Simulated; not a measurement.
**Single-point calculation, with input and output: CH₃Cl**

- system: CH₃Cl (molecule in a box, 5 atoms in the cell)
- method: DFT PBE+D3(BJ), scalar-relativistic, plane waves, PAW, no spin polarisation

The structure derives from an entry of the Crystallography Open Database. It belongs to a series of runs on one base structure; here: the molecular layer at its places in the relaxed adsorbed structure. Figures and captions count atoms from 1; the log counts them from 0 in places.

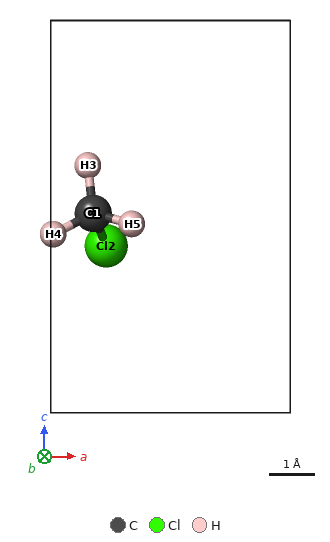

**Figure 1.** The input geometry (ball-and-stick view of the cell of the calculation, with the vacuum cut short, along the b axis; atoms are numbered from 1 in the order of the input). Near neighbours in the crystal (not all of them lie inside the picture): C has 1 Cl at 1.80 Å and 3 H at 1.09 Å; Cl has 1 C at 1.80 Å; H has 1 C at 1.09 Å.

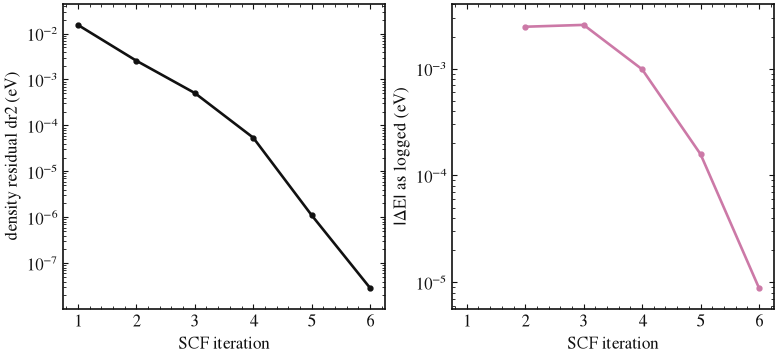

**Figure 2.** Convergence of the self-consistent field: density residual dr2 and size of the energy change against the SCF iteration. The residual falls at every step.

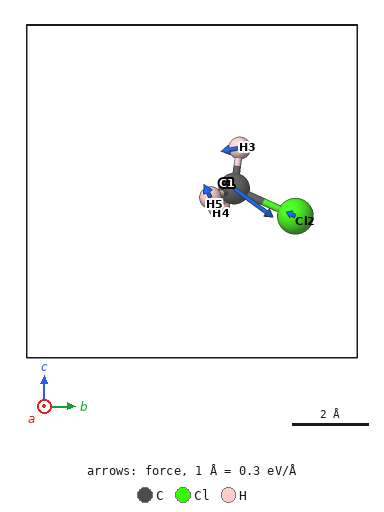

**Figure 3.** Forces on the atoms as blue arrows (ball-and-stick view of the cell of the calculation, with the vacuum cut short, along the a axis; atoms are numbered from 1 in the order of the input). The largest act on C1 (0.39 eV/Å); H3 (0.16 eV/Å); H4, H5 (0.12 eV/Å). The geometry is not a stationary point of this energy.

The input and output of the run follow.

## The input
```yaml
crystal:
  lattice:
    - [5.3811275005, 0.0, 0.0]
    - [0.0, 8.7404175352, 0.0]
    - [0.0, 0.0, 25.1900919692]
  atoms:
    - { symbol: C, position: [0.1780632829, 0.6277276755, 0.6469327331] }
    - { symbol: Cl, position: [0.2322813262, 0.8131290726, 0.6179915677] }
    - { symbol: H, position: [0.1552638001, 0.6447112034, 0.6896579445] }
    - { symbol: H, position: [0.0107546209, 0.5809075927, 0.6284237831] }
    - { symbol: H, position: [0.338463665, 0.5560906149, 0.6375714856] }
basis:
  ecutwfc: 420
kpoints:
  mp_grid: { grid: [3, 2, 1] }
hamiltonian:
  xc: pbe
  dispersion: d3bj
scf:
  occupations: { method: gaussian, width: 0.05 }
output:
  forces: true
  eigenvalues: true
  write_density: true
  volumetric_format: npy
efield:
  axis: 3
  dipole_correction: true
  ramp_width: 0.04
```

Command:
```bash
dft run input.yaml --threads 4 --pin off --max-ram 10240MiB --backend cpu --events-out ev --progress --plain --runs-dir out
```

## Log
```
Engine: dft, aarch64-unknown-linux-gnu
Pseudopotentials: kind: paw
Pseudopotential: C, paw, valence charge 4, recommended cutoff 420 eV (normal), C.paw
Pseudopotential: Cl, paw, valence charge 7, recommended cutoff 420 eV (normal), Cl.paw
Pseudopotential: H, paw, valence charge 1, recommended cutoff 420 eV (normal), H.paw
Functional definition: PBE
  parameter kappa = 0.804
  parameter beta = 0.06672455060314922
  exchange = pbe_x(kappa = kappa, mu = beta*pi^2/3)
  correlation = pbe_c(beta = beta)
Crystal: 5 atoms, lattice volume = 1184.773 Å³
Basis set: ecut = 420 eV, 23101 PW (Γ), exchange–correlation on 72×120×360 points (8 copies of the dense FFT grid, shifted against one another)
Bands: 12, of which v1, the nominal top of the filled ones, is band 7 counted from 1 (6 counted from 0)
Symmetry: 1 space group operations
Space group: P1 (ITA 1), of the structure as read, at distance tolerance 1.1e-4 Å
k-points: 4 of 6 (time reversal used)
Non-local potential: C, projectors of the file, l = 0: 2, l = 1: 2, l = 2: 1
Non-local potential: Cl, projectors of the file, l = 0: 2, l = 1: 2, l = 2: 2
Non-local potential: H, projectors of the file, l = 0: 2, l = 1: 1
PAW form: soft (Blöchl's): semilocal exchange-correlation on the pseudo side does not see the compensation charge
PAW one-centre angular grid: C, 110 points (default); XC on 64 Gauss nodes
PAW one-centre angular grid: Cl, 110 points (default); XC on 64 Gauss nodes
PAW one-centre angular grid: H, 110 points (default); XC on 64 Gauss nodes
Initial density: superposition of atomic densities (neutral atoms: chi_scale 0, normalization atom), corrected by the library's trained network
Initial wavefunctions: pseudopotential atomic-orbital guess
Functional: x = pbe(κ = 0.804, μ = 0.2195149727645171), c = pbe(β = 0.06672455060314922)
SCF iter   1: F=—  HF=-1379.304021 eV  |F-HF|=—  |Δ(HF+E_count)|=         —  Δρ=5.89e-4  dr2=1.54e-2  ethr=1.77e-3  p=0.081 e·Å  D=1.23e-2 V/Å  ΔV_dip=-0.31 eV  dr2_dipole=4.65e-4  V_vac-E_F(+/−)=4.19/4.50 eV  ⟨swp⟩=8.8  Hψ=411  notcnv=0
efield: sawtooth ramp at fractional position 0.1338 (placed from the atoms, in the widest stretch of the axis that holds none; the zero of the levels goes with the place), width 0.0400; the density the first Hamiltonian is built on has a dipole p = 0.081 e·Å; the dipole correction subtracts the counter field D = 1.23e-2 V/Å, which shifts the + side's vacuum level by -0.31 eV against the − side's; the planar-averaged density in the ramp window peaks in size at 4.7e-7 e/Å³
preconditioner: auto → Resta (q_TF=auto, 1.302 Å⁻¹)  ε∞=1.1  [insulator: Δε(μ)=5.751 eV  Ē_g=10.544 eV  σ=0.050 eV  W_gap=1.00  n_scr=38 (ndim 8)  ℏωp=3.7 eV  f_vac=0.868  D(μ)=0.00/eV (n_scr^D=0)  ε∞_Penn≈1.1  vacuum switching on, ρ_ref=8.1e-3 e/Å³]
SCF iter   2: F=—  HF=-1379.306491 eV  |F-HF|=—  |Δ(HF+E_count)|=   2.47e-3  Δρ=3.61e-4  dr2=2.56e-3  ethr=1.10e-4  p=0.119 e·Å  D=1.81e-2 V/Å  ΔV_dip=-0.46 eV  dr2_dipole=3.63e-5  V_vac-E_F(+/−)=4.00/4.45 eV  ⟨swp⟩=2.8  Hψ=112  notcnv=0  defer=4
SCF iter   3: F=—  HF=-1379.309064 eV  |F-HF|=—  |Δ(HF+E_count)|=   2.57e-3  Δρ=1.57e-4  dr2=5.07e-4  ethr=1.83e-5  p=0.131 e·Å  D=1.99e-2 V/Å  ΔV_dip=-0.50 eV  dr2_dipole=1.32e-5  V_vac-E_F(+/−)=3.94/4.44 eV  ⟨swp⟩=2.5  Hψ=82  notcnv=0  defer=4
SCF iter   4: F=—  HF=-1379.310051 eV  |F-HF|=—  |Δ(HF+E_count)|=   9.86e-4  Δρ=5.46e-5  dr2=5.41e-5  ethr=3.62e-6  p=0.139 e·Å  D=2.13e-2 V/Å  ΔV_dip=-0.54 eV  dr2_dipole=1.80e-7  V_vac-E_F(+/−)=3.89/4.43 eV  ⟨swp⟩=2.0  Hψ=84  notcnv=0  defer=4
SCF iter   5: F=—  HF=-1379.310209 eV  |F-HF|=—  |Δ(HF+E_count)|=   1.58e-4  Δρ=1.01e-5  dr2=1.11e-6  ethr=3.87e-7  p=0.141 e·Å  D=2.16e-2 V/Å  ΔV_dip=-0.54 eV  dr2_dipole=2.06e-9  V_vac-E_F(+/−)=3.87/4.41 eV  ⟨swp⟩=2.0  Hψ=87  notcnv=0  defer=4
SCF iter   6: F=-1379.310218 eV  HF=-1379.310218 eV  |F-HF|=4.52e-8  |Δ(HF+E_count)|=   8.81e-6  Δρ=2.22e-6  dr2=2.89e-8  ethr=7.14e-10  p=0.141 e·Å  D=2.16e-2 V/Å  ΔV_dip=-0.54 eV  dr2_dipole=4.27e-11  V_vac-E_F(+/−)=3.87/4.41 eV  ⟨swp⟩=14.8  Hψ=389  notcnv=0
SCF 1 converged in 6 iterations: F = -1379.310218 eV  dr2 = 2.89e-8
  greatest PAW one-centre occupation: 0.906 electrons in one spin orbital (limit 2), on the Cl atom at site 1 (counted from 0), in its partial waves of l = 0
SCF converged after 6 iterations
Free energy (F): -1379.310218 eV
Harris-Foulkes:  -1379.310218 eV  (|F-HF|=4.52e-8)
Internal energy: -1379.310218 eV  (E = F + TS)
E sigma→0 (E₀):  -1379.310218 eV
Fermi energy:    -3.825878 eV
Dipole field:    D = 0.021581 V/Å  (p = 0.141301 e·Å, saw-weighted, corrected)
Work function:   Φ+ = 3.8682 eV   Φ− = 4.4118 eV
Levels:          The Fermi level and band energies are counted from a zero that moves with the ramp; work functions are not
--- Per-component energies (eV) ---
  E_band       = -164.292597
  E_kinetic    = 291.643199
  E_local      = -2393.643625  (includes V_loc(G=0)·N_el)
  E_nonlocal   = 60.704842
  E_hartree    = 1048.630090
  E_xc         = -181.063648
  E_vxc        = -214.734310  (∫ρ·V_xc dr)
  E_paw        = -760.235777  (= ΣΔE_a)
  E_vpaw       = -5.676070  (= ΣTr[D̂ρ^β])
  E_aug_tail   = -0.004076  (compensation charges beyond the density's cutoff)
  E_efield     = 0.001525  (sawtooth field / dipole correction)
  E_vefield    = 0.157560  (∫n·V_field dr)
  E_ewald      = 554.728695
  E_disp       = -0.071443  (pairwise vdW)
  E_smearing   = -0.000000  (= −TS)
  E_closure    = -0.000000  (closes the sum)
  Σ components = -1379.310218   (vs F -1379.310218, Δ=0.00e0)
--- Forces (eV/Å), atoms counted from 1 ---
  atom   1  C      0.01800285     0.31500190    -0.23090554
  atom   2  Cl     0.00505542    -0.07755190     0.03436198
  atom   3  H     -0.01501292    -0.15433066    -0.02780869
  atom   4  H     -0.03135867    -0.02912929     0.11586582
  atom   5  H      0.02331977    -0.05390030     0.10842813
  max |Σ_I F_I| component: 8.98e-5 eV/Å
--- Band table (eV) ---
  k-point 0: bands = ["-20.9103", "-16.4550", "-10.7820", "-10.6314", "-9.8737", "-6.7501", "-6.6896", "-0.9222", "-0.3516", "0.0960", "0.3692", "0.8804"]
  k-point 1: bands = ["-20.9103", "-16.4551", "-10.7820", "-10.6314", "-9.8726", "-6.7493", "-6.6897", "-0.9624", "-0.3541", "0.3575", "0.5349", "0.7562"]
  k-point 2: bands = ["-20.9080", "-16.4503", "-10.7748", "-10.6884", "-9.8677", "-6.7460", "-6.7392", "-0.4823", "-0.0154", "0.5998", "0.8893", "1.2455"]
  k-point 3: bands = ["-20.9080", "-16.4504", "-10.7749", "-10.6884", "-9.8667", "-6.7455", "-6.7395", "-0.6036", "0.2181", "0.6979", "0.9955", "1.3014"]
```

## Summary

| quantity | value |
| --- | --- |
| outcome | converged |
| electrons treated | 14 |
| free energy | −1379.3102 eV |
| Fermi energy | −3.826 eV |
| gap on the k-point mesh | 5.73 eV |
| largest force (length of the vector) | 0.391 eV/Å |
| hardware | 4 threads of Arm Neoverse V1, 24 GiB of memory available, shared host |
| wall time | 2.8 s (CPU time 8.9 s) |
| peak memory | 0.94 GiB |
